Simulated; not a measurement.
## What a change does: single-point calculation on IrO$_{2}$

System: IrO$_{2}$ (P4₂/mnm, 6 atoms in the cell).
Method of the first run: DFT PBEsol+U, scalar-relativistic, plane waves, PAW, Ueff = 6 eV on Ir atom 1 d; Ueff = 6 eV on Ir atom 2 d, spin-polarised.

The structure derives from an entry of the Crystallography Open Database. Text and figures count atoms from 1; the logs count them from 0 in places.

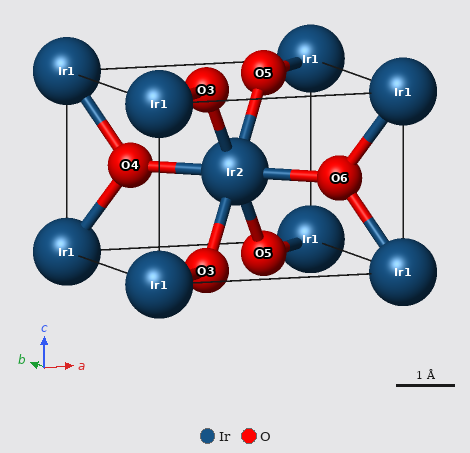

**Figure 1.** The structure (ball-and-stick view of the cell of the calculation, seen slightly off an axis; atoms are numbered from 1 in the order of the input). Near neighbours in the crystal (not all of them lie inside the picture): Ir has 6 O at 1.98 Å; O has 3 Ir at 1.98 Å.

### Input, the first run
```yaml
crystal:
  lattice:
    - [4.49900026, 0.0, 0.0]
    - [0.0, 4.49900026, 0.0]
    - [0.0, 0.0, 3.14600018]
  atoms:
    - { symbol: Ir, position: [0.0, 0.0, 0.0], spin: 5.0 }
    - { symbol: Ir, position: [0.5, 0.5, 0.5], spin: 5.0 }
    - { symbol: O, position: [0.311, 0.311, 0.0] }
    - { symbol: O, position: [0.189, 0.811, 0.5] }
    - { symbol: O, position: [0.689, 0.689, 0.0] }
    - { symbol: O, position: [0.811, 0.189, 0.5] }
basis:
  ecutwfc: 420
  ecutrho_ratio: 4
kpoints:
  mp_grid: { grid: [4, 4, 6] }
hamiltonian:
  xc: pbesol
  hubbard:
    sites:
      - { site: 0, l: d, u_eff: 6.0, starting_ns: [{ spin: up, occupation_matrix: s0up }, { spin: down, occupation_matrix: s0down }] }
      - { site: 1, l: d, u_eff: 6.0, starting_ns: [{ spin: up, occupation_matrix: s1up }, { spin: down, occupation_matrix: s1down }] }
    occupation_matrices:
      s0up:
        matrix:
          - [0.97, 0.0, 0.0, 0.0, 0.0]
          - [0.0, 0.97, 0.0, 0.0, 0.0]
          - [0.0, 0.0, 0.97, 0.0, 0.0]
          - [0.0, 0.0, 0.0, 0.97, 0.0]
          - [0.0, 0.0, 0.0, 0.0, 0.97]
      s0down:
        matrix:
          - [0.02, 0.0, 0.0, 0.0, 0.0]
          - [0.0, 0.02, 0.0, 0.0, 0.0]
          - [0.0, 0.0, 0.02, 0.0, 0.0]
          - [0.0, 0.0, 0.0, 0.02, 0.0]
          - [0.0, 0.0, 0.0, 0.0, 0.02]
      s1up:
        matrix:
          - [0.97, 0.0, 0.0, 0.0, 0.0]
          - [0.0, 0.97, 0.0, 0.0, 0.0]
          - [0.0, 0.0, 0.97, 0.0, 0.0]
          - [0.0, 0.0, 0.0, 0.97, 0.0]
          - [0.0, 0.0, 0.0, 0.0, 0.97]
      s1down:
        matrix:
          - [0.02, 0.0, 0.0, 0.0, 0.0]
          - [0.0, 0.02, 0.0, 0.0, 0.0]
          - [0.0, 0.0, 0.02, 0.0, 0.0]
          - [0.0, 0.0, 0.0, 0.02, 0.0]
          - [0.0, 0.0, 0.0, 0.0, 0.02]
    ns_hold: { iters: 8 }
scf:
  occupations: { method: gaussian, width: 0.05 }
  lower_state_search: "off"
  max_iter: 150
output:
  forces: true
  stress: true
  eigenvalues: true
  populations: true
  hubbard: { sites: [{ site: 0, l: d }, { site: 1, l: d }] }
magnetization:
  spin_polarized: true
  initial_magnetization: 10.0
  spin_locking: { lock_magnetization: hard }
```

Launched with:
```bash
dft run input.yaml --threads 4 --pin off --max-ram 6144MiB --backend cpu --events-out ev --progress --plain --runs-dir out
```

Hardware: 4 threads of Arm Neoverse V2, 24 GiB of memory available, shared host.

### Output, shortened to warnings, some set-up lines, iterations and results (the first run)
```
Warning: output.stress: scf.convergence.dr2_threshold = 1e-7 eV (the SCF's general default) is looser than the 6e-10 eV advised for a printed stress (1e-10 eV for each atom of the cell: 6). What an SCF threshold leaves in a stress goes as its square root, and in the free energy as the threshold itself, and one threshold admits the most on a small cell: of the crystals measured, under no hybrid …
Basis set: ecut = 420 eV, 1243 PW (Γ), exchange–correlation on 64×64×48 points (8 copies of the dense FFT grid, shifted against one another)
Symmetry: 16 space group operations
k-points: 24 of 96
Initial density: superposition of atomic densities (chi_scale 0.1, normalization cell, long waves kept (reshape's long-wave potential 0.00 eV rms))
[...]
SCF iter   1: F=—  HF=-25812.629495 eV  |F-HF|=—  |Δ(HF+E_count)|=         —  Δρ=1.07e-1 (↑1.07e-1 ↓8.72e-2)  dr2=7.64e0  dr2_m=3.74e0  M=10.000 μB ∫|m|=10.000 μB  β_m=0.30  …
SCF iter   2: F=—  HF=-25811.602917 eV  |F-HF|=—  |Δ(HF+E_count)|=    1.03e0  Δρ=6.78e-2 (↑6.55e-2 ↓6.78e-2)  dr2=1.39e0  dr2_m=2.20e0  M=10.000 μB ∫|m|=10.000 μB  β_m=0.50  …
SCF iter   3: F=—  HF=-25811.955005 eV  |F-HF|=—  |Δ(HF+E_count)|=   3.52e-1  Δρ=2.59e-2 (↑2.21e-2 ↓2.59e-2)  dr2=8.44e-2  dr2_m=3.04e-1  M=10.000 μB ∫|m|=10.000 μB  β_m=0.63 …
SCF iter   4: F=—  HF=-25812.052377 eV  |F-HF|=—  |Δ(HF+E_count)|=   9.74e-2  Δρ=2.78e-3 (↑2.20e-3 ↓2.78e-3)  dr2=1.66e-3  dr2_m=2.87e-3  M=10.000 μB ∫|m|=10.000 μB  β_m=0.81 …
SCF iter   5: F=—  HF=-25812.054440 eV  |F-HF|=—  |Δ(HF+E_count)|=   2.06e-3  Δρ=6.78e-4 (↑2.57e-4 ↓6.78e-4)  dr2=3.91e-4  dr2_m=8.63e-5  M=10.000 μB ∫|m|=10.000 μB  β_m=0.91 …
[... 10 lines ...]
SCF iter  16: F=—  HF=-25814.374399 eV  |F-HF|=—  |Δ(HF+E_count)|=   1.55e-4  Δρ=5.02e-4 (↑1.17e-4 ↓5.02e-4)  dr2=8.70e-5  dr2_m=3.89e-5  M=10.000 μB ∫|m|=10.000 μB  β_m=0.84 …
SCF iter  17: F=—  HF=-25814.374728 eV  |F-HF|=—  |Δ(HF+E_count)|=   3.28e-4  Δρ=1.78e-4 (↑6.10e-5 ↓1.78e-4)  dr2=1.65e-5  dr2_m=4.29e-6  M=10.000 μB ∫|m|=10.000 μB  β_m=0.92 …
SCF iter  18: F=—  HF=-25814.374766 eV  |F-HF|=—  |Δ(HF+E_count)|=   3.88e-5  Δρ=3.38e-5 (↑1.50e-5 ↓3.38e-5)  dr2=7.45e-7  dr2_m=1.62e-7  M=10.000 μB ∫|m|=10.000 μB  β_m=0.96 …
SCF iter  19: F=-25814.374769 eV  HF=-25814.374769 eV  |F-HF|=2.62e-8  |Δ(HF+E_count)|=   2.23e-6  Δρ=6.29e-6 (↑3.01e-6 ↓6.29e-6)  dr2=4.66e-8  dr2_m=5.05e-9  M=10.000 μB …
SCF 1 converged in 19 iterations: F = -25814.374769 eV  dr2 = 4.66e-8
SCF converged after 19 iterations
Stability checked in part: among states of this total moment the steps that led to this state did not find it unstable. No probe was made; neither looks for a lower state of another moment (fixed_total_moment; see scf.lower_state_search)
Magnetization: 10.0000 μB (34.0000 up, 24.0000 down)
Absolute magnetization: 10.0000 μB (∫|ρ↑−ρ↓|, with the PAW one-centre terms)
Spin contamination: 0.0069 ħ² per cell (⟨S²⟩ above its minimum at these occupations)
Per-site moments (μB) at R_I (Å): [(2.5196549924086424, 0.8162352719715799), (2.5196549924086433, 0.8162352719715799), (0.6325859703159987, 0.8162352719715799), (0.6325859703159982, 0.8162352719715799), (0.6325859703159987, 0.81623527197158), (0.6325859703159983, 0.8162352719715799)]
Free energy (F): -25814.374769 eV
Harris-Foulkes:  -25814.374769 eV  (|F-HF|=2.62e-8)
Internal energy: -25814.374294 eV  (E = F + TS)
E sigma→0 (E₀):  -25814.374531 eV
Entropy (-TS):   -0.000475 eV (-0.079 meV/atom)
Fermi energy:    15.738931 (↑ 18.273721, ↓ 13.501840) eV
--- Per-component energies (eV) ---
  E_band       = -465.222494
  E_kinetic    = 1962.040858
  E_local      = -4474.175859  (includes V_loc(G=0)·N_el)
  E_nonlocal   = 359.419370
  E_hartree    = 1651.766370
  E_xc         = -822.020816
  E_vxc        = -970.358372  (∫ρ·V_xc dr)
  E_hubbard    = 6.421430  (on-site DFT+U / exact-exchange correction)
  E_vhub       = -26.286270  (the Hubbard potential's part of the band-sum identity)
  E_paw        = -18793.710967  (= ΣΔE_a)
  E_vpaw       = -619.415062  (= ΣTr[D̂ρ^β])
  E_aug_tail   = 0.010325  (compensation charges beyond the density's cutoff)
  E_ewald      = -5704.796725
  E_core_change = 0.671721  (= ΣΔE_core)
  E_smearing   = -0.000475  (= −TS)
  E_closure    = 0.000000  (closes the sum)
  Σ components = -25814.374769   (vs F -25814.374769, Δ=0.00e0)
--- Specified on-site occupations, and those of the state reported ---
  electrons in the specified blocks: 9.9000 specified, 13.0430 found
  site 0 (l=d) ↓: largest change of an orbital's occupation 0.3948; electrons 0.1000 specified, 1.5689 found; spectral distance 0.6963
  site 1 (l=d) ↓: largest change of an orbital's occupation 0.3948; electrons 0.1000 specified, 1.5689 found; spectral distance 0.6963
  site 0 (l=d) ↑: largest change of an orbital's occupation 0.0257; electrons 4.8500 specified, 4.9526 found; spectral distance 0.0470
  site 1 (l=d) ↑: largest change of an orbital's occupation 0.0257; electrons 4.8500 specified, 4.9526 found; spectral distance 0.0470
--- Forces (eV/Å), atoms counted from 1 ---
  atom   1  Ir     0.00000000    -0.00000000     0.00000000
  atom   2  Ir     0.00000000     0.00000000     0.00000000
[...]
```

The input of the second run differs as follows (lines with − go, lines with + come):
```diff
-    - { symbol: Ir, position: [0.0, 0.0, 0.0], spin: 5.0 }
-    - { symbol: Ir, position: [0.5, 0.5, 0.5], spin: 5.0 }
+    - { symbol: Ir, position: [0.0, 0.0, 0.0], spin: 3.75 }
+    - { symbol: Ir, position: [0.5, 0.5, 0.5], spin: 3.75 }
-  initial_magnetization: 10.0
+  initial_magnetization: 7.5
```

Predict how the results change.

The total moment is fixed by the input in the first run and the second run, so the state need not be the lowest. With the same functional and potentials, the second run lies 757.1 meV per atom lower. The net moment of the cell goes from 10.00 to 7.50 μB. The pressure goes from 78.71 to 54.55 GPa. The largest force goes from 1.106 to 1.058 eV/Å. On the same kind of shared host the second run took about 4.1 times as long.

### Output, shortened to warnings, some set-up lines, iterations and results (the second run)
```
Warning: output.stress: scf.convergence.dr2_threshold = 1e-7 eV (the SCF's general default) is looser than the 6e-10 eV advised for a printed stress (1e-10 eV for each atom of the cell: 6). What an SCF threshold leaves in a stress goes as its square root, and in the free energy as the threshold itself, and one threshold admits the most on a small cell: of the crystals measured, under no hybrid …
Basis set: ecut = 420 eV, 1243 PW (Γ), exchange–correlation on 64×64×48 points (8 copies of the dense FFT grid, shifted against one another)
Symmetry: 16 space group operations
k-points: 24 of 96
Initial density: superposition of atomic densities (chi_scale 0.1, normalization cell, long waves kept (reshape's long-wave potential 0.00 eV rms))
[...]
SCF iter   1: F=—  HF=-25814.224919 eV  |F-HF|=—  |Δ(HF+E_count)|=         —  Δρ=6.72e-2 (↑6.72e-2 ↓6.68e-2)  dr2=3.07e0  dr2_m=1.79e0  M=7.500 μB ∫|m|=7.500 μB  β_m=0.30  …
SCF iter   2: F=—  HF=-25814.050862 eV  |F-HF|=—  |Δ(HF+E_count)|=   1.74e-1  Δρ=4.92e-2 (↑4.45e-2 ↓4.92e-2)  dr2=9.80e-1  dr2_m=9.83e-1  M=7.500 μB ∫|m|=7.500 μB  β_m=0.58  …
SCF iter   3: F=—  HF=-25814.210647 eV  |F-HF|=—  |Δ(HF+E_count)|=   1.60e-1  Δρ=1.08e-2 (↑9.96e-3 ↓1.08e-2)  dr2=5.44e-2  dr2_m=4.51e-2  M=7.500 μB ∫|m|=7.501 μB  β_m=0.66  …
SCF iter   4: F=—  HF=-25814.226387 eV  |F-HF|=—  |Δ(HF+E_count)|=   1.57e-2  Δρ=2.06e-3 (↑1.47e-3 ↓2.06e-3)  dr2=3.71e-3  dr2_m=6.37e-4  M=7.500 μB ∫|m|=7.501 μB  β_m=0.83  …
SCF iter   5: F=—  HF=-25814.228601 eV  |F-HF|=—  |Δ(HF+E_count)|=   2.21e-3  Δρ=3.51e-4 (↑3.00e-4 ↓3.51e-4)  dr2=3.39e-4  dr2_m=3.29e-6  M=7.500 μB ∫|m|=7.501 μB  β_m=0.92  …
[... 41 lines ...]
SCF iter  47: F=—  HF=-25818.917071 eV  |F-HF|=—  |Δ(HF+E_count)|=   2.95e-4  Δρ=2.67e-4 (↑2.01e-4 ↓2.67e-4)  dr2=3.98e-5  dr2_m=1.84e-5  M=7.500 μB ∫|m|=7.500 μB  …
SCF iter  48: F=—  HF=-25818.917126 eV  |F-HF|=—  |Δ(HF+E_count)|=   5.49e-5  Δρ=2.95e-5 (↑2.90e-5 ↓2.95e-5)  dr2=2.34e-6  dr2_m=6.20e-8  M=7.500 μB ∫|m|=7.500 μB  …
SCF iter  49: F=-25818.917126 eV  HF=-25818.917126 eV  |F-HF|=8.62e-9  |Δ(HF+E_count)|=   1.82e-7  Δρ=3.04e-6 (↑3.04e-6 ↓2.18e-6)  dr2=1.08e-8  dr2_m=1.03e-9  M=7.500 μB …
SCF iter  50: F=-25818.917126 eV  HF=-25818.917126 eV  |F-HF|=8.62e-9  |Δ(HF+E_count)|=    0.00e0  Δρ=3.04e-6 (↑3.04e-6 ↓2.18e-6)  dr2=1.08e-8  dr2_m=1.03e-9  M=7.500 μB …
SCF 1 converged in 50 iterations: F = -25818.917126 eV  dr2 = 1.08e-8
SCF converged after 50 iterations
Stability checked in part: among states of this total moment the SCF's own minimisation did not find this state unstable. No probe was made; neither looks for a lower state of another moment (fixed_total_moment; see scf.lower_state_search)
Magnetization: 7.5000 μB (32.7500 up, 25.2500 down)
Absolute magnetization: 7.5000 μB (∫|ρ↑−ρ↓|, with the PAW one-centre terms)
Spin contamination: 0.0408 ħ² per cell (⟨S²⟩ above its minimum at these occupations)
Per-site moments (μB) at R_I (Å): [(1.9674491183487457, 0.8162352719715799), (1.9674491183487446, 0.8162352719715799), (0.41136339060695826, 0.8162352719715799), (0.41136339060695815, 0.8162352719715799), (0.41136339060695837, 0.81623527197158), (0.41136339060695826, 0.8162352719715799)]
Free energy (F): -25818.917126 eV
Harris-Foulkes:  -25818.917126 eV  (|F-HF|=8.62e-9)
Internal energy: -25818.914651 eV  (E = F + TS)
E sigma→0 (E₀):  -25818.915888 eV
Entropy (-TS):   -0.002475 eV (-0.412 meV/atom)
Fermi energy:    15.377743 (↑ 16.923502, ↓ 13.831983) eV
--- Per-component energies (eV) ---
  E_band       = -470.142138
  E_kinetic    = 1956.624062
  E_local      = -4472.480084  (includes V_loc(G=0)·N_el)
  E_nonlocal   = 354.819388
  E_hartree    = 1651.312493
  E_xc         = -821.600851
  E_vxc        = -969.735679  (∫ρ·V_xc dr)
  E_hubbard    = 7.273947  (on-site DFT+U / exact-exchange correction)
  E_vhub       = -26.018100  (the Hubbard potential's part of the band-sum identity)
  E_paw        = -18790.748723  (= ΣΔE_a)
  E_vpaw       = -615.993432  (= ΣTr[D̂ρ^β])
  E_aug_tail   = 0.010120  (compensation charges beyond the density's cutoff)
  E_ewald      = -5704.796725
  E_core_change = 0.671721  (= ΣΔE_core)
  E_smearing   = -0.002475  (= −TS)
  E_closure    = 0.000000  (closes the sum)
  Σ components = -25818.917126   (vs F -25818.917126, Δ=0.00e0)
--- Specified on-site occupations, and those of the state reported ---
  electrons in the specified blocks: 9.9000 specified, 13.5220 found
  site 1 (l=d) ↓: largest change of an orbital's occupation 0.7831; electrons 0.1000 specified, 2.0501 found; spectral distance 1.0038
  site 0 (l=d) ↓: largest change of an orbital's occupation 0.7831; electrons 0.1000 specified, 2.0501 found; spectral distance 1.0038
  site 1 (l=d) ↑: largest change of an orbital's occupation 0.1465; electrons 4.8500 specified, 4.7109 found; spectral distance 0.1624
  site 0 (l=d) ↑: largest change of an orbital's occupation 0.1465; electrons 4.8500 specified, 4.7109 found; spectral distance 0.1624
--- Forces (eV/Å), atoms counted from 1 ---
  atom   1  Ir     0.00000000    -0.00000000     0.00000000
  atom   2  Ir     0.00000000     0.00000000     0.00000000
[...]
```

### The two runs side by side

| quantity | the first run | the second run |
| --- | --- | --- |
| outcome | converged | converged |
| free energy per atom (eV) | −4302.3958 | −4303.1529 |
| energy per atom, smearing taken to zero (eV) | −4302.3958 | −4303.1526 |
| gap on the mesh (eV) | 0.00 | 0.00 |
| net moment of the cell (μB) | 10.00 | 7.50 |
| absolute moment of the cell (μB) | 10.00 | 7.50 |
| pressure (GPa) | 78.71 | 54.55 |
| largest force (eV/Å) | 1.106 | 1.058 |
| irreducible k-points | 24 | 24 |
| plane waves at Γ | 1243 | 1243 |
| wall time (shared host) | 5.6 s | 23 s |

For both runs: Spin–orbit coupling is left out, which matters for Ir. For the first run: Warnings: the SCF threshold is looser than advised for the printed stress. The cell is under a pressure of 79 GPa at this level, so it is not at its volume of zero pressure. For the second run: Warnings: the typed occupations were not kept; the SCF threshold is looser than advised for the printed stress. The cell is under a pressure of 55 GPa at this level, so it is not at its volume of zero pressure.
